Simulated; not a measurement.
## Run report: Na₂MgPb, single-point calculation

- system: Na₂MgPb (P-6m2, 8 atoms in the cell)
- method: DFT PBEsol, scalar-relativistic, plane waves, PAW, no spin polarisation

The structure derives from an entry of the Crystallography Open Database. It belongs to a series of runs on one base structure; here: a random strain and shift of atoms, as far as a chosen symmetry allows. Figures and captions count atoms from 1; the log counts them from 0 in places.

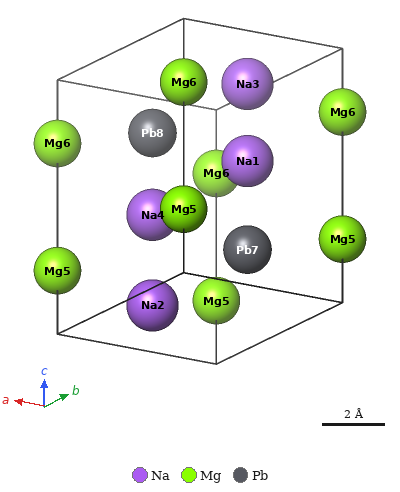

The input geometry (spheres-only view of the cell of the calculation, seen at an oblique angle; atoms are numbered from 1 in the order of the input).

Input
```yaml
crystal:
  lattice:
    - [5.444705, 0.0, 0.0]
    - [-2.7223525, 4.7152528461, 0.0]
    - [0.0, 0.0, 9.9218105]
  atoms:
    - { symbol: Na, position: [0.3333333333, 0.6666666667, 0.5982999737] }
    - { symbol: Na, position: [0.6666666667, 0.3333333333, 0.0718326158] }
    - { symbol: Na, position: [0.3333333333, 0.6666666667, 0.9017000263] }
    - { symbol: Na, position: [0.6666666667, 0.3333333333, 0.4281673842] }
    - { symbol: Mg, position: [0.0, 0.0, 0.25] }
    - { symbol: Mg, position: [0.0, 0.0, 0.75] }
    - { symbol: Pb, position: [0.3333333333, 0.6666666667, 0.25] }
    - { symbol: Pb, position: [0.6666666667, 0.3333333333, 0.75] }
basis:
  ecutwfc: 420
kpoints:
  mp_grid: { grid: [12, 12, 4] }
hamiltonian:
  xc: pbesol
scf:
  occupations: { method: gaussian, width: 0.1 }
output:
  forces: true
  stress: true
  eigenvalues: true
  populations: true
```

Hardware: 1 thread of Arm Neoverse V2, 24 GiB of memory available, shared host.

Command:
```bash
dft run input.yaml --threads 1 --pin off --max-ram 2560MiB --backend cpu --events-out ev --progress --plain --runs-dir out
```

The program's output
```
Engine: dft, aarch64-unknown-linux-gnu
Pseudopotentials: kind: paw
Pseudopotential: Na, paw, valence charge 9, recommended cutoff 420 eV (normal), Na.paw
Pseudopotential: Mg, paw, valence charge 10, recommended cutoff 420 eV (normal), Mg.paw
Pseudopotential: Pb, paw, valence charge 14, recommended cutoff 420 eV (normal), Pb.paw
Functional definition: PBEsol
  exchange = pbesol_x
  correlation = pbesol_c
Crystal: 8 atoms, lattice volume = 254.724 Å³
Basis set: ecut = 420 eV, 4947 PW (Γ), exchange–correlation on 80×80×144 points (8 copies of the dense FFT grid, shifted against one another)
Bands: 51, of which v1, the nominal top of the filled ones, is band 42 counted from 1 (41 counted from 0)
Symmetry: 12 space group operations
Space group: P-6m2 (ITA 187), of the structure as read, at distance tolerance 6.3e-5 Å
k-points: 57 of 576 (time reversal used)
Non-local potential: Na, projectors of the file, l = 0: 3, l = 1: 2, l = 2: 1
Non-local potential: Mg, projectors of the file, l = 0: 3, l = 1: 2, l = 2: 1
Non-local potential: Pb, projectors of the file, l = 0: 2, l = 1: 2, l = 2: 2, l = 3: 2
PAW form: soft (Blöchl's): semilocal exchange-correlation on the pseudo side does not see the compensation charge
PAW frozen core: Na, regenerated for the run's functional, and the local potential with it (the file was generated under x = pbe(κ = 0.804, μ = 0.2195149727645171), c = pbe(β = 0.06672455060314922))
PAW frozen core: Mg, regenerated for the run's functional, and the local potential with it (the file was generated under x = pbe(κ = 0.804, μ = 0.2195149727645171), c = pbe(β = 0.06672455060314922))
PAW frozen core: Pb, regenerated for the run's functional, and the local potential with it (the file was generated under x = pbe(κ = 0.804, μ = 0.2195149727645171), c = pbe(β = 0.06672455060314922))
PAW one-centre angular grid: Na, 110 points (default); XC on 64 Gauss nodes
PAW one-centre angular grid: Mg, 110 points (default); XC on 64 Gauss nodes
PAW one-centre angular grid: Pb, 590 points (default); XC on 64 Gauss nodes
Initial density: superposition of atomic densities (neutral atoms: chi_scale 0, normalization atom), corrected by the library's trained network
Initial wavefunctions: pseudopotential atomic-orbital guess
Functional: x = pbesol(κ = 0.804, μ = 0.12345679012345678), c = pbesol(β = 0.046)
SCF iter   1: F=—  HF=-33238.246144 eV  |F-HF|=—  |Δ(HF+E_count)|=         —  Δρ=2.19e-3  dr2=3.67e-2  ethr=1.77e-3  ⟨swp⟩=9.7  Hψ=12482  notcnv=0
preconditioner: auto → Resta (q_TF=auto, 2.268 Å⁻¹)  ε∞=3.6  [insulator: Δε(μ)=0.114 eV  Ē_g=5.758 eV  σ=0.100 eV  W_gap=0.51  n_scr=36 (ndim 8)  ℏωp=9.3 eV  f_vac=0.000  D(μ)=0.72/eV (n_scr^D=2)  ε∞_Penn≈3.6]
SCF iter   2: F=—  HF=-33238.238634 eV  |F-HF|=—  |Δ(HF+E_count)|=   7.51e-3  Δρ=8.91e-4  dr2=6.98e-3  ethr=4.37e-5  ⟨swp⟩=2.0  Hψ=4518  notcnv=0  defer=1
preconditioner: auto → Kerker (q_TF=auto, 2.268 Å⁻¹)  [metal: Δε(μ)=0.053 eV  Ē_g=5.756 eV  σ=0.100 eV  W_gap=0.29  n_scr=36 (ndim 8)  ℏωp=9.3 eV  f_vac=0.000  D(μ)=0.88/eV (n_scr^D=2)]
SCF iter   3: F=—  HF=-33238.237610 eV  |F-HF|=—  |Δ(HF+E_count)|=   1.02e-3  Δρ=4.26e-4  dr2=1.55e-3  ethr=8.31e-6  ⟨swp⟩=2.0  Hψ=3307  notcnv=0  defer=1
SCF iter   4: F=—  HF=-33238.237368 eV  |F-HF|=—  |Δ(HF+E_count)|=   2.42e-4  Δρ=1.71e-4  dr2=2.25e-4  ethr=1.85e-6  ⟨swp⟩=2.0  Hψ=3299  notcnv=0  defer=1
SCF iter   5: F=—  HF=-33238.237319 eV  |F-HF|=—  |Δ(HF+E_count)|=   4.99e-5  Δρ=7.01e-5  dr2=3.75e-5  ethr=2.68e-7  ⟨swp⟩=2.3  Hψ=4316  notcnv=0  defer=1
SCF iter   6: F=—  HF=-33238.237388 eV  |F-HF|=—  |Δ(HF+E_count)|=   6.97e-5  Δρ=2.45e-5  dr2=1.04e-5  ethr=4.46e-8  ⟨swp⟩=2.0  Hψ=3131  notcnv=0  defer=1
SCF iter   7: F=—  HF=-33238.237386 eV  |F-HF|=—  |Δ(HF+E_count)|=   1.90e-6  Δρ=1.12e-5  dr2=1.15e-6  ethr=1.24e-8  ⟨swp⟩=2.0  Hψ=3849  notcnv=0  defer=1
SCF iter   8: F=—  HF=-33238.237386 eV  |F-HF|=—  |Δ(HF+E_count)|=   2.70e-7  Δρ=4.36e-6  dr2=1.26e-7  ethr=1.37e-9  ⟨swp⟩=2.0  Hψ=5154  notcnv=0  defer=1
SCF iter   9: F=-33238.237386 eV  HF=-33238.237386 eV  |F-HF|=1.64e-8  |Δ(HF+E_count)|=   1.70e-8  Δρ=1.66e-6  dr2=2.73e-8  ethr=1.19e-10  ⟨swp⟩=10.8  Hψ=12957  notcnv=0
SCF 1 converged in 9 iterations: F = -33238.237386 eV  dr2 = 2.73e-8
  greatest PAW one-centre occupation: 1.000 electrons in one spin orbital (limit 2), on the Mg atom at site 4 (counted from 0), in its partial waves of l = 0
SCF converged after 9 iterations
Free energy (F): -33238.237386 eV
Harris-Foulkes:  -33238.237386 eV  (|F-HF|=1.64e-8)
Internal energy: -33238.232417 eV  (E = F + TS)
E sigma→0 (E₀):  -33238.234902 eV
Entropy (-TS):   -0.004969 eV (-0.621 meV/atom)
Fermi energy:    4.247008 eV
--- Per-component energies (eV) ---
  E_band       = -1849.850450
  E_kinetic    = 1210.424275
  E_local      = -11676.653589  (includes V_loc(G=0)·N_el)
  E_nonlocal   = 1359.278529
  E_hartree    = 4340.652246
  E_xc         = -642.525394
  E_vxc        = -530.622381  (∫ρ·V_xc dr)
  E_paw        = -22094.759663  (= ΣΔE_a)
  E_vpaw       = -893.579226  (= ΣTr[D̂ρ^β])
  E_aug_tail   = -0.000016  (compensation charges beyond the density's cutoff)
  E_ewald      = -5735.109537
  E_core_change = 0.460733  (= ΣΔE_core)
  E_smearing   = -0.004969  (= −TS)
  E_closure    = 0.000000  (closes the sum)
  Σ components = -33238.237386   (vs F -33238.237386, Δ=0.00e0)
--- Forces (eV/Å), atoms counted from 1 ---
  atom   1  Na     0.00000000     0.00000000    -0.46886279
  atom   2  Na     0.00000000     0.00000000     0.14261005
  atom   3  Na    -0.00000000     0.00000000     0.46886279
  atom   4  Na    -0.00000000    -0.00000000    -0.14261005
  atom   5  Mg    -0.00000000     0.00000000     0.00000000
  atom   6  Mg     0.00000000    -0.00000000     0.00000000
  atom   7  Pb     0.00000000    -0.00000000     0.00000000
  atom   8  Pb    -0.00000000     0.00000000     0.00000000
  max |Σ_I F_I| component: 1.33e-17 eV/Å
--- Stress (GPa, compression-positive) ---
       -3.384828      -0.000000       0.000000
       -0.000000      -3.384828       0.000000
        0.000000       0.000000       0.272195
  P = ⅓ Tr σ = -2.1658 GPa (-21.658 kbar)
--- Band table (eV; the first three rows and the last of 57) ---
  k-point 0: bands = ["-72.1839", "-71.9220", "-48.2357", "-48.2300", "-48.0215", "-48.0208", "-39.1623", "-39.1062", "-39.1062", "-38.9016", "-38.8436", "-38.8436", "-20.3674", "-20.3184", "-20.3184", "-20.3091", "-20.3091", "-20.2927", "-20.1105", "-20.1083", "-20.1083", "-20.1065", "-20.1065", "-20.0931", "-12.0999", "-12.0999", "-12.0625", "-12.0450", "-12.0450", "-11.9022", "-11.9022", "-11.8706", "-11.8589", "-11.8589", "-4.2630", "-3.8970", "1.6094", "3.1140", "3.9141", "3.9141", "3.9870", "4.0308", "4.2757", "4.2757", "6.3312", "6.4190", "6.4190", "6.8912", "6.8912", "7.6244", "7.8470"]
  k-point 1: bands = ["-72.1839", "-71.9220", "-48.2357", "-48.2300", "-48.0215", "-48.0208", "-39.1623", "-39.1062", "-39.1062", "-38.9016", "-38.8436", "-38.8436", "-20.3674", "-20.3184", "-20.3184", "-20.3091", "-20.3091", "-20.2928", "-20.1103", "-20.1083", "-20.1083", "-20.1065", "-20.1065", "-20.0933", "-12.0998", "-12.0998", "-12.0625", "-12.0450", "-12.0450", "-11.9022", "-11.9022", "-11.8706", "-11.8589", "-11.8589", "-4.2499", "-3.9143", "1.7749", "2.8112", "3.9167", "3.9176", "3.9176", "4.0868", "4.2770", "4.2770", "6.3867", "6.3867", "6.7908", "6.8263", "6.8263", "7.4541", "7.7664"]
  k-point 2: bands = ["-72.1839", "-71.9220", "-48.2357", "-48.2300", "-48.0215", "-48.0208", "-39.1623", "-39.1062", "-39.1062", "-38.9016", "-38.8436", "-38.8436", "-20.3673", "-20.3184", "-20.3184", "-20.3091", "-20.3091", "-20.2929", "-20.1100", "-20.1083", "-20.1083", "-20.1065", "-20.1065", "-20.0936", "-12.0999", "-12.0999", "-12.0625", "-12.0450", "-12.0450", "-11.9022", "-11.9022", "-11.8706", "-11.8589", "-11.8589", "-4.2354", "-3.9331", "2.1647", "2.2998", "3.8951", "3.9211", "3.9211", "4.1049", "4.2782", "4.2782", "6.3565", "6.3565", "6.7688", "6.7688", "7.2793", "7.3080", "8.2224"]
  k-point 56: bands = ["-72.1839", "-71.9220", "-48.2357", "-48.2300", "-48.0215", "-48.0208", "-39.1623", "-39.1062", "-39.1062", "-38.9016", "-38.8436", "-38.8436", "-20.3674", "-20.3189", "-20.3188", "-20.3095", "-20.3093", "-20.2931", "-20.1097", "-20.1086", "-20.1084", "-20.1067", "-20.1065", "-20.0933", "-12.0986", "-12.0976", "-12.0594", "-12.0461", "-12.0458", "-11.9009", "-11.8999", "-11.8676", "-11.8599", "-11.8598", "-3.8389", "-3.5498", "1.0537", "1.3817", "1.7206", "2.0615", "3.7360", "3.9231", "5.2460", "5.3777", "5.8093", "5.9451", "7.5096", "7.5641", "7.8919", "7.9025", "8.1459"]
--- Löwdin populations: 8 sites ---
  site symbol       q [e]
     0     Na      8.5556
     1     Na      8.5461
     2     Na      8.5556
     3     Na      8.5461
     4     Mg      8.9132
     5     Mg      8.8904
     6     Pb     15.7072
     7     Pb     15.7818
  spilling = 0.006002 (of n_electrons = 84.000000)
```

File populations.tsv
```
# site	symbol	l	j	q
# orbitals = lowdin
# n_electrons = 84.000000
# spilling = 0.006002
0	Na	0_2S	-	1.991325
0	Na	0_3S	-	0.565722
0	Na	1_2P	-	5.998516
1	Na	0_2S	-	1.992584
1	Na	0_3S	-	0.554822
1	Na	1_2P	-	5.998720
2	Na	0_2S	-	1.991325
2	Na	0_3S	-	0.565722
2	Na	1_2P	-	5.998516
3	Na	0_2S	-	1.992584
3	Na	0_3S	-	0.554822
3	Na	1_2P	-	5.998720
4	Mg	0_2S	-	1.996860
4	Mg	0_3S	-	0.916416
4	Mg	1_2P	-	5.999917
5	Mg	0_2S	-	1.996665
5	Mg	0_3S	-	0.893776
5	Mg	1_2P	-	5.999913
6	Pb	0_6S	-	1.831062
6	Pb	1_6P	-	3.881906
6	Pb	2_5D	-	9.994188
7	Pb	0_6S	-	1.807340
7	Pb	1_6P	-	3.981342
7	Pb	2_5D	-	9.993108
```

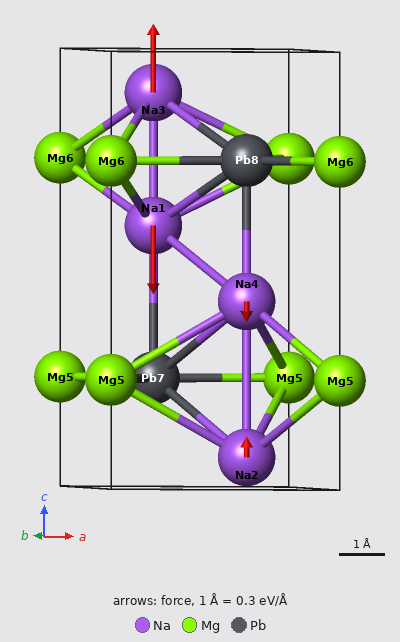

Forces on the atoms as red arrows (ball-and-stick view of the cell of the calculation, seen at an oblique angle; atoms are numbered from 1 in the order of the input). The largest act on Na1, Na3 (0.47 eV/Å); Na2, Na4 (0.14 eV/Å). The geometry is not a stationary point of this energy.

Results in brief

| quantity | value |
| --- | --- |
| outcome | converged |
| space group (tolerance 0.01 Å) | P-6m2 (187) |
| electrons treated | 84 |
| free energy | −33238.2374 eV |
| Fermi energy | 4.247 eV |
| gap on the k-point mesh | 0.04 eV |
| pressure | −2.17 GPa |
| largest force (length of the vector) | 0.469 eV/Å |
| wall time | 75 s |
| peak memory | 0.75 GiB |

Spin–orbit coupling is left out, which matters for Pb.
